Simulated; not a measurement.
# Single-point calculation of CoS

System: CoS (P4/nmm, 12 atoms in the cell).
Method: DFT PBE+D3(BJ), scalar-relativistic, plane waves, PAW, spin-polarised.

The structure derives from a Materials Project entry. It belongs to a series of runs on one base structure; here: the relaxed cell repeated 3 times. Figures and captions count atoms from 1; the log counts them from 0 in places.

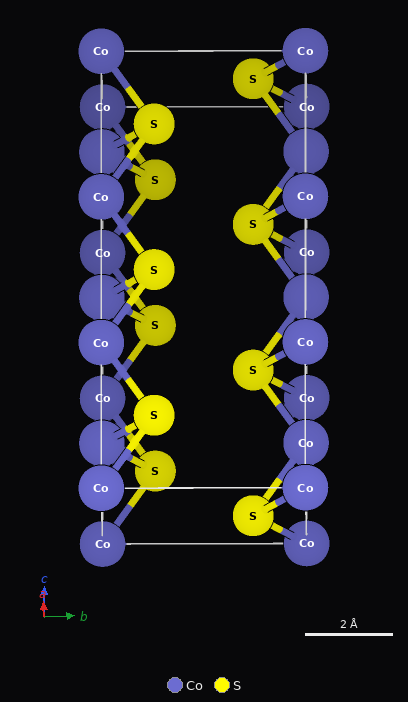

The structure (ball-and-stick view of the cell of the calculation, seen at an oblique angle). An atom can appear more than once, as a periodic image.

Input file
```yaml
crystal:
  lattice:
    - [0.0, -3.5874799094, 0.0]
    - [0.0, 0.0, -4.6951184276]
    - [10.7624397282, 0.0, 0.0]
  atoms:
    - { symbol: Co, position: [0.0, 0.0, 0.0], spin: 0.44 }
    - { symbol: Co, position: [0.0, 0.0, 0.3333333333], spin: 0.44 }
    - { symbol: Co, position: [0.0, 0.0, 0.6666666667], spin: 0.44 }
    - { symbol: Co, position: [0.5, 0.0, 0.1666666667], spin: 0.44 }
    - { symbol: Co, position: [0.5, 0.0, 0.5], spin: 0.44 }
    - { symbol: Co, position: [0.5, 0.0, 0.8333333333], spin: 0.44 }
    - { symbol: S, position: [0.0, 0.2588606246, 0.1666666667] }
    - { symbol: S, position: [0.0, 0.2588606246, 0.5] }
    - { symbol: S, position: [0.0, 0.2588606246, 0.8333333333] }
    - { symbol: S, position: [0.5, 0.7411393754, 0.0] }
    - { symbol: S, position: [0.5, 0.7411393754, 0.3333333333] }
    - { symbol: S, position: [0.5, 0.7411393754, 0.6666666667] }
basis:
  ecutwfc: 420
kpoints:
  mp_grid: { grid: [13, 10, 5] }
hamiltonian:
  xc: pbe
  dispersion: d3bj
scf:
  occupations: { method: gaussian, width: 0.15 }
output:
  forces: true
  stress: true
  eigenvalues: true
  populations: true
  write_density: true
  write_potential: true
  elf: true
  volumetric_format: npy
magnetization:
  spin_polarized: true
```

Run as:
```bash
dft run input.yaml --threads 2 --pin off --max-ram 5120MiB --backend cpu --events-out ev --progress --plain --runs-dir out
```

Log
```
Engine: dft, x86_64-unknown-linux-gnu
Pseudopotentials: kind: paw
Pseudopotential: Co, paw, valence charge 17, recommended cutoff 420 eV (normal), Co.paw
Pseudopotential: S, paw, valence charge 6, recommended cutoff 420 eV (normal), S.paw
Functional definition: PBE
  parameter kappa = 0.804
  parameter beta = 0.06672455060314922
  exchange = pbe_x(kappa = kappa, mu = beta*pi^2/3)
  correlation = pbe_c(beta = beta)
Crystal: 12 atoms, lattice volume = 181.279 Å³
Basis set: ecut = 420 eV, 3499 PW (Γ), exchange–correlation on 48×64×144 points (8 copies of the dense FFT grid, shifted against one another)
Bands: 85, of which v1, the nominal top of the filled ones, is band 69 counted from 1 (68 counted from 0)
Symmetry: 24 space group operations
Space group: P4/nmm (ITA 129), of the structure as read, at distance tolerance 5.7e-5 Å
Magnetic group: BNS 129.411 (UNI 1071), of the structure as read, at distance tolerance 5.7e-5 Å
k-points: 126 of 650
Non-local potential: Co, projectors of the file, l = 0: 3, l = 1: 2, l = 2: 3, l = 3: 1
Non-local potential: S, projectors of the file, l = 0: 2, l = 1: 2, l = 2: 2
PAW form: soft (Blöchl's): semilocal exchange-correlation on the pseudo side does not see the compensation charge
PAW one-centre angular grid: Co, 590 points (default); XC on 64 Gauss nodes
PAW one-centre angular grid: S, 110 points (default); XC on 64 Gauss nodes
Initial density: superposition of atomic densities (chi_scale 0.1, normalization cell)
Starting moments: Σ|m| = 2.64 μB on 6 of 12 sites
Initial wavefunctions: pseudopotential atomic-orbital guess
Functional: x = pbe(κ = 0.804, μ = 0.2195149727645171), c = pbe(β = 0.06672455060314922)
iter 1 solved again at ethr=2.77e-3 eV; its pass at ethr=3.10e-3 eV (dr2=3.83e0 eV) is discarded
SCF iter   1: F=—  HF=-36167.606246 eV  |F-HF|=—  |Δ(HF+E_count)|=         —  Δρ=2.84e-2 (↑2.84e-2 ↓2.32e-2)  dr2=3.90e0  dr2_m=1.43e-1  M=1.852 μB ∫|m|=1.899 μB  β_m=0.30  ethr=2.77e-3  ⟨swp⟩=1.8  Hψ=104298  notcnv=0
Mixer restart at iter 1: flushing history
preconditioner: auto → Kerker (q_TF=auto, 2.607 Å⁻¹)  [metal: Δε(μ)=0.001 eV  Ē_g=7.783 eV  σ=0.150 eV  W_gap=0.00  n_scr=56 (ndim 8)  ℏωp=26.2 eV  f_vac=0.000  D(μ)=13.74/eV (n_scr^D=156)]
spin=Collinear: Kerker preconditioning applied to the charge; magnetization (m = ρ↑ − ρ↓) channel mixes plain (no charge-response kernel on spin).
SCF iter   2: F=—  HF=-36169.605195 eV  |F-HF|=—  |Δ(HF+E_count)|=    2.00e0  Δρ=1.81e-2 (↑1.67e-2 ↓1.81e-2)  dr2=3.81e0  dr2_m=5.17e-2  M=2.319 μB ∫|m|=2.383 μB  β_m=0.38  ethr=2.77e-3  ⟨swp⟩=2.0  Hψ=24470  notcnv=0  defer=33
SCF iter   3: F=—  HF=-36173.933506 eV  |F-HF|=—  |Δ(HF+E_count)|=    4.33e0  Δρ=1.71e-2 (↑1.71e-2 ↓1.51e-2)  dr2=3.78e0  dr2_m=4.38e-2  M=2.417 μB ∫|m|=2.493 μB  β_m=0.40  ethr=2.76e-3  ⟨swp⟩=2.0  Hψ=25073  notcnv=0  defer=384
SCF iter   4: F=—  HF=-36177.656563 eV  |F-HF|=—  |Δ(HF+E_count)|=    3.72e0  Δρ=8.79e-3 (↑8.79e-3 ↓8.58e-3)  dr2=1.60e0  dr2_m=1.11e-2  M=2.423 μB ∫|m|=2.526 μB  β_m=0.56  ethr=2.74e-3  ⟨swp⟩=2.4  Hψ=30963  notcnv=0  defer=1223
SCF iter   5: F=—  HF=-36178.077438 eV  |F-HF|=—  |Δ(HF+E_count)|=   4.21e-1  Δρ=1.25e-2 (↑1.25e-2 ↓9.33e-3)  dr2=5.15e-1  dr2_m=6.01e-3  M=2.375 μB ∫|m|=2.539 μB  β_m=0.82  ethr=1.16e-3  ⟨swp⟩=3.0  Hψ=36394  notcnv=0  defer=1225
SCF iter   6: F=—  HF=-36178.256708 eV  |F-HF|=—  |Δ(HF+E_count)|=   1.79e-1  Δρ=4.84e-3 (↑4.84e-3 ↓1.45e-3)  dr2=3.32e-2  dr2_m=1.12e-2  M=2.388 μB ∫|m|=2.561 μB  β_m=0.75  ethr=3.73e-4  ⟨swp⟩=2.0  Hψ=32454  notcnv=0  defer=1266
SCF iter   7: F=—  HF=-36178.269083 eV  |F-HF|=—  |Δ(HF+E_count)|=   1.24e-2  Δρ=2.76e-3 (↑2.76e-3 ↓1.09e-3)  dr2=8.12e-3  dr2_m=5.12e-3  M=2.368 μB ∫|m|=2.537 μB  β_m=0.88  ethr=2.40e-5  ⟨swp⟩=2.5  Hψ=36345  notcnv=0  defer=1268
SCF iter   8: F=—  HF=-36178.273280 eV  |F-HF|=—  |Δ(HF+E_count)|=   4.20e-3  Δρ=6.66e-4 (↑1.57e-4 ↓6.66e-4)  dr2=6.44e-4  dr2_m=1.92e-4  M=2.346 μB ∫|m|=2.502 μB  β_m=0.90  ethr=5.88e-6  ⟨swp⟩=2.0  Hψ=32601  notcnv=0  defer=1269
SCF iter   9: F=—  HF=-36178.273332 eV  |F-HF|=—  |Δ(HF+E_count)|=   5.20e-5  Δρ=6.21e-5 (↑6.21e-5 ↓5.70e-5)  dr2=1.14e-5  dr2_m=1.32e-6  M=2.335 μB ∫|m|=2.487 μB  β_m=0.95  ethr=4.67e-7  ⟨swp⟩=2.0  Hψ=31136  notcnv=0  defer=1269
SCF iter  10: F=—  HF=-36178.273333 eV  |F-HF|=—  |Δ(HF+E_count)|=   9.40e-7  Δρ=7.93e-5 (↑7.93e-5 ↓5.17e-5)  dr2=2.33e-5  dr2_m=3.68e-7  M=2.336 μB ∫|m|=2.487 μB  β_m=0.95  ethr=8.26e-9  ⟨swp⟩=2.1  Hψ=36152  notcnv=0  defer=1269
SCF iter  11: F=—  HF=-36178.273332 eV  |F-HF|=—  |Δ(HF+E_count)|=   4.75e-7  Δρ=9.66e-6 (↑9.66e-6 ↓5.31e-6)  dr2=3.44e-7  dr2_m=2.20e-8  M=2.336 μB ∫|m|=2.487 μB  β_m=0.97  ethr=8.26e-9  ⟨swp⟩=2.0  Hψ=30072  notcnv=0  defer=1269
SCF iter  12: F=—  HF=-36178.273332 eV  |F-HF|=—  |Δ(HF+E_count)|=   1.49e-7  Δρ=6.43e-6 (↑6.43e-6 ↓4.60e-6)  dr2=2.17e-7  dr2_m=1.73e-9  M=2.336 μB ∫|m|=2.487 μB  β_m=0.99  ethr=2.49e-10  ⟨swp⟩=2.0  Hψ=31897  notcnv=0  defer=1269
SCF iter  13: F=—  HF=-36178.273332 eV  |F-HF|=—  |Δ(HF+E_count)|=   3.19e-8  Δρ=5.66e-7 (↑4.37e-7 ↓5.66e-7)  dr2=1.51e-9  dr2_m=2.79e-11  M=2.336 μB ∫|m|=2.487 μB  β_m=0.99  ethr=1.57e-10  ⟨swp⟩=2.0  Hψ=31067  notcnv=0  defer=1269
SCF iter  14: F=-36178.273332 eV  HF=-36178.273332 eV  |F-HF|=5.53e-10  |Δ(HF+E_count)|=   1.73e-9  Δρ=4.14e-7 (↑4.14e-7 ↓3.49e-7)  dr2=8.45e-10  dr2_m=2.26e-12  M=2.336 μB ∫|m|=2.487 μB  ethr=1.09e-12  ⟨swp⟩=11.8  Hψ=130400  notcnv=0
SCF 1 converged in 14 iterations: F = -36178.273332 eV  dr2 = 8.45e-10
  greatest PAW one-centre occupation: 1.001 electrons in one spin orbital (limit 2), on the Co atom at site 5 (counted from 0), in its partial waves of l = 1
```

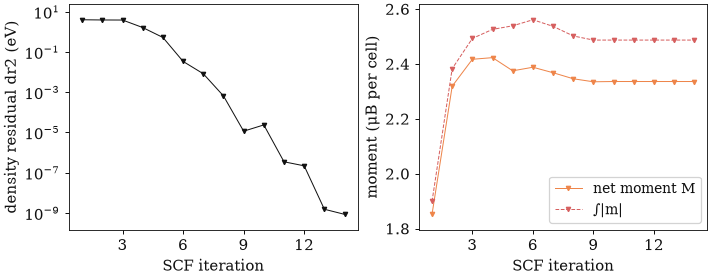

Convergence of the self-consistent field: density residual dr2 and magnetic moment against the SCF iteration. The residual comes down, with one marked jump up, by a factor of about 2, at step 10. The net moment goes from 1.9 to 2.3 μB per cell.

```
SCF converged after 14 iterations
Magnetization: 2.3358 μB (70.1679 up, 67.8321 down)
Absolute magnetization: 2.4874 μB (∫|ρ↑−ρ↓|, with the PAW one-centre terms)
Spin contamination: 0.0521 ħ² per cell (⟨S²⟩ above its minimum at these occupations)
Per-site moments (μB) at R_I (Å): [(0.36807458094515066, 0.8937700146878379), (0.3680745809451508, 0.893770014687838), (0.36807458094515083, 0.8937700146878377), (0.3680745809451509, 0.8937700146878379), (0.3680745809451509, 0.8937700146878379), (0.3680745809451509, 0.8937700146878379), (0.014143003280136835, 0.8937700146878379), (0.014143003280136833, 0.8937700146878377), (0.01414300328013683, 0.8937700146878377), (0.014143003280136715, 0.8937700146878379), (0.014143003280136705, 0.893770014687838), (0.014143003280136702, 0.8937700146878379)]
Free energy (F): -36178.273332 eV
Harris-Foulkes:  -36178.273332 eV  (|F-HF|=5.53e-10)
Internal energy: -36178.168702 eV  (E = F + TS)
E sigma→0 (E₀):  -36178.221017 eV
Entropy (-TS):   -0.104630 eV (-8.719 meV/atom)
Fermi energy:    11.318976 eV
--- Per-component energies (eV) ---
  E_band       = -2134.818452
  E_kinetic    = 3383.716141
  E_local      = -27448.333293  (includes V_loc(G=0)·N_el)
  E_nonlocal   = 2916.623700
  E_hartree    = 11879.793697
  E_xc         = -1539.936153
  E_vxc        = -1760.811504  (∫ρ·V_xc dr)
  E_paw        = -12706.020712  (= ΣΔE_a)
  E_vpaw       = -2985.607436  (= ΣTr[D̂ρ^β])
  E_aug_tail   = 0.000596  (compensation charges beyond the density's cutoff)
  E_ewald      = -12659.832820
  E_disp       = -4.179857  (pairwise vdW)
  E_smearing   = -0.104630  (= −TS)
  E_closure    = -0.000000  (closes the sum)
  Σ components = -36178.273332   (vs F -36178.273332, Δ=0.00e0)
--- Forces (eV/Å), atoms counted from 1 ---
  atom   1  Co    -0.00000000    -0.00000000     0.00010321
  atom   2  Co     0.00000000    -0.00000000     0.00010321
  atom   3  Co     0.00000000     0.00000000     0.00010321
  atom   4  Co    -0.00000000    -0.00000000    -0.00010321
  atom   5  Co    -0.00000000     0.00000000    -0.00010321
  atom   6  Co     0.00000000     0.00000000    -0.00010321
  atom   7  S      0.00000000     0.00000000    -0.02894697
  atom   8  S      0.00000000    -0.00000000    -0.02894697
  atom   9  S      0.00000000     0.00000000    -0.02894697
  atom  10  S      0.00000000     0.00000000     0.02894697
  atom  11  S      0.00000000     0.00000000     0.02894697
  atom  12  S      0.00000000     0.00000000     0.02894697
  max |Σ_I F_I| component: 4.63e-17 eV/Å
--- Stress (GPa, compression-positive) ---
       -0.181129       0.000000      -0.000000
        0.000000      -0.166287      -0.000000
        0.000000       0.000000       0.142067
  P = ⅓ Tr σ = -0.0684 GPa (-0.684 kbar)
--- Band table (eV; the first three rows and the last of 252) ---
  k-point 0 ↑: bands = ["-84.2823", "-84.2746", "-84.2746", "-84.2594", "-84.2594", "-84.2519", "-47.7615", "-47.7604", "-47.7291", "-47.7291", "-47.7277", "-47.7277", "-47.6615", "-47.6615", "-47.6602", "-47.6602", "-47.6264", "-47.6254", "-47.3817", "-47.3734", "-47.3734", "-47.3574", "-47.3574", "-47.3496", "-4.3659", "-3.6751", "-3.6751", "-2.6435", "-2.6435", "-2.4552", "4.4652", "5.3373", "5.3373", "5.4353", "5.4353", "5.4624", "5.4624", "6.0911", "6.0915", "6.1177", "6.1177", "6.2121", "6.4095", "6.4095", "6.5939", "6.5939", "6.5990", "6.5992", "7.1924", "7.9536", "7.9536", "8.9713", "8.9713", "9.4069", "9.4069", "9.4305", "9.4305", "9.4977", "9.6098", "9.6098", "9.8534", "9.8534", "10.1117", "10.1206", "10.4181", "10.4186", "10.7125", "11.4022", "11.4022", "11.5617", "11.5617", "11.7726", "11.8094", "11.8094", "12.5805", "12.5805", "13.1540", "13.1544", "14.8982", "15.8936", "16.3272", "16.3272", "16.3502", "17.2078", "17.2078"]
  k-point 1 ↑: bands = ["-84.2820", "-84.2772", "-84.2717", "-84.2623", "-84.2569", "-84.2522", "-47.7600", "-47.7591", "-47.7398", "-47.7392", "-47.7167", "-47.7148", "-47.6749", "-47.6731", "-47.6495", "-47.6488", "-47.6279", "-47.6270", "-47.3813", "-47.3762", "-47.3703", "-47.3605", "-47.3548", "-47.3500", "-4.3348", "-3.9023", "-3.4305", "-2.7818", "-2.5510", "-2.4581", "4.5070", "5.1005", "5.2036", "5.2249", "5.5689", "5.7222", "5.7936", "6.0508", "6.0884", "6.0932", "6.1572", "6.2340", "6.3412", "6.4726", "6.5214", "6.5321", "6.5749", "6.5906", "7.2284", "7.7053", "8.2302", "8.8825", "9.1179", "9.1359", "9.1864", "9.4845", "9.5561", "9.6298", "9.7033", "9.7058", "9.7393", "9.9550", "10.0790", "10.1118", "10.2740", "10.3381", "10.7756", "11.2094", "11.4916", "11.6203", "11.6460", "11.6945", "11.8436", "12.0386", "12.3517", "12.7803", "13.0027", "13.1304", "15.0812", "15.9066", "16.1178", "16.4901", "16.6120", "16.6246", "17.5704"]
  k-point 2 ↑: bands = ["-84.2810", "-84.2794", "-84.2686", "-84.2654", "-84.2547", "-84.2532", "-47.7556", "-47.7551", "-47.7486", "-47.7486", "-47.7031", "-47.7010", "-47.6890", "-47.6869", "-47.6394", "-47.6393", "-47.6323", "-47.6317", "-47.3802", "-47.3785", "-47.3670", "-47.3637", "-47.3526", "-47.3510", "-4.2430", "-4.0959", "-3.1878", "-2.9661", "-2.4968", "-2.4694", "4.6310", "4.8322", "5.1146", "5.1168", "5.7652", "5.9355", "6.0361", "6.0829", "6.0834", "6.1387", "6.2101", "6.2690", "6.2729", "6.3696", "6.4173", "6.4189", "6.5259", "6.5660", "7.3324", "7.4950", "8.5259", "8.8311", "8.8892", "9.0008", "9.2887", "9.4249", "9.5658", "9.6345", "9.8221", "9.8285", "9.9541", "9.9826", "10.0120", "10.0325", "10.0837", "10.1684", "10.8978", "11.0423", "11.4878", "11.5405", "11.8401", "11.8583", "11.9064", "12.1064", "12.3345", "12.6778", "12.9419", "13.0594", "15.5080", "15.9284", "15.9876", "16.0414", "16.9380", "16.9611", "17.3419"]
  k-point 125 ↓: bands = ["-83.8168", "-83.8166", "-83.8152", "-83.8148", "-83.8136", "-83.8134", "-47.2890", "-47.2873", "-47.2597", "-47.2464", "-47.2450", "-47.2300", "-47.1763", "-47.1611", "-47.1603", "-47.1469", "-47.1208", "-47.1191", "-47.0325", "-47.0323", "-47.0307", "-47.0303", "-47.0291", "-47.0289", "-2.9593", "-2.8859", "-2.8833", "-2.8184", "-2.5782", "-2.5699", "4.3858", "4.4541", "4.4623", "4.5655", "4.6164", "4.6564", "5.9722", "6.0060", "6.0924", "6.1098", "6.2145", "6.2684", "6.9933", "7.0105", "7.0134", "7.0437", "7.1040", "7.1156", "8.7496", "8.8230", "8.8593", "8.9670", "8.9723", "9.0225", "9.0648", "9.1039", "9.5443", "9.5858", "9.5880", "9.6017", "9.6404", "9.6535", "9.7165", "9.7191", "9.7822", "9.8086", "10.0997", "10.1362", "11.1717", "11.2669", "11.6315", "11.7017", "11.7580", "11.7735", "12.2207", "12.3564", "12.4390", "12.5657", "17.0171", "17.0798", "17.5419", "17.7707", "18.2374", "18.2832", "18.3510"]
--- Löwdin populations: 12 sites ---
  site symbol       q [e]    m [muB]
     0     Co     16.5312     0.3592
     1     Co     16.5312     0.3592
     2     Co     16.5312     0.3592
     3     Co     16.5312     0.3592
     4     Co     16.5312     0.3592
     5     Co     16.5312     0.3592
     6      S      6.1740     0.0408
     7      S      6.1740     0.0408
     8      S      6.1740     0.0408
     9      S      6.1740     0.0408
    10      S      6.1740     0.0408
    11      S      6.1740     0.0408
  spilling = 0.012816 (of n_electrons = 138.000000)
```

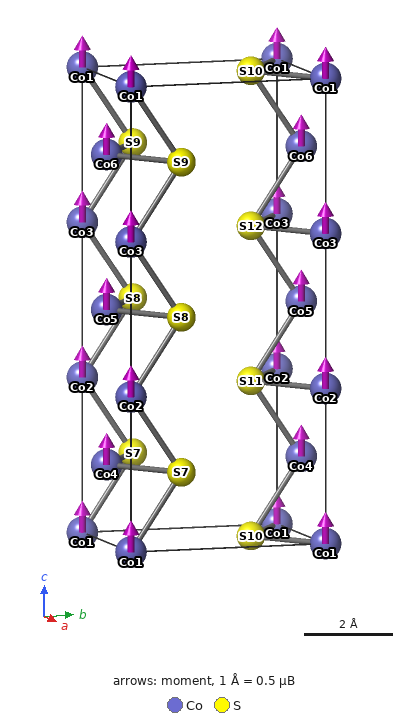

Magnetic moments of the sites as pink arrows (ball-and-stick view of the cell of the calculation, seen slightly off an axis; atoms are numbered from 1 in the order of the input); small moments hardly show. The run is collinear, so the axis drawn is arbitrary. Site moments: all 6 Co atoms (0.37 μB). They are counted near the atoms and needn't add up to the moment of the cell.

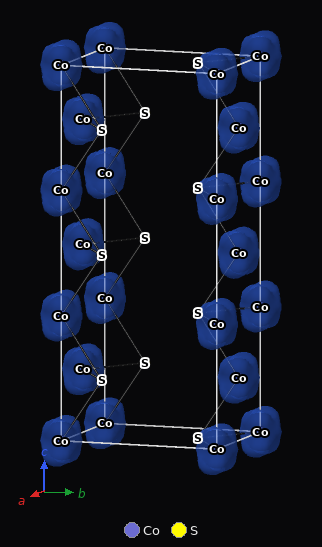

Isosurface of the magnetisation density (up minus down) at +0.06 e/Å³ (blue), seen slightly off an axis. Sticks mark near contacts. The outline is the calculation cell. The cell of the calculation (12 atoms) carries 2.3 μB net. In a PAW calculation such maps are meaningful between the atoms, not at the nuclei.

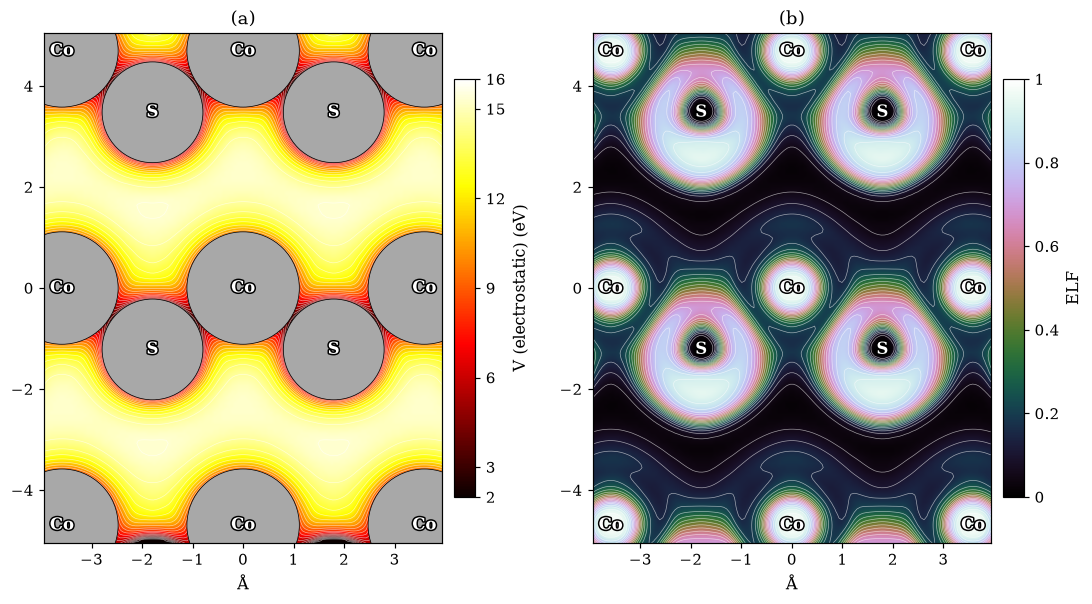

(a) electrostatic potential energy of an electron; (b) ELF on the (001) plane of the calculation cell. Grey discs, where drawn, cover atomic cores. Atoms in the plane: Co and S. Co–S (2.17 Å): the ELF is about 0.45 at the midpoint; no shared pair; the contact is polar. The strong features right at Co lie inside the PAW spheres (semicore, d or f shells) and say nothing about bonding. Outside the cores the potential energy rises away from the atoms and is highest about 2.0 Å from the nearest atoms; outside the discs it spans about 12 eV, and its zero is arbitrary.

Key numbers

- outcome: converged
- space group (tolerance 0.01 Å): P4/nmm (129)
- electrons treated: 138
- free energy: −36178.2733 eV
- Fermi energy: 11.319 eV
- gap on the k-point mesh: none (metallic)
- net moment of the cell: 2.34 μB
- integrated absolute moment: 2.49 μB
- pressure: −0.07 GPa
- largest force (length of the vector): 0.029 eV/Å
- hardware: 2 threads of INTEL XEON PLATINUM @ 2.10GHz (Emerald Rapids), 24 GiB of memory available, shared host
- wall time: 2.3 min (CPU time 4.6 min)
- peak memory: 2.4 GiB
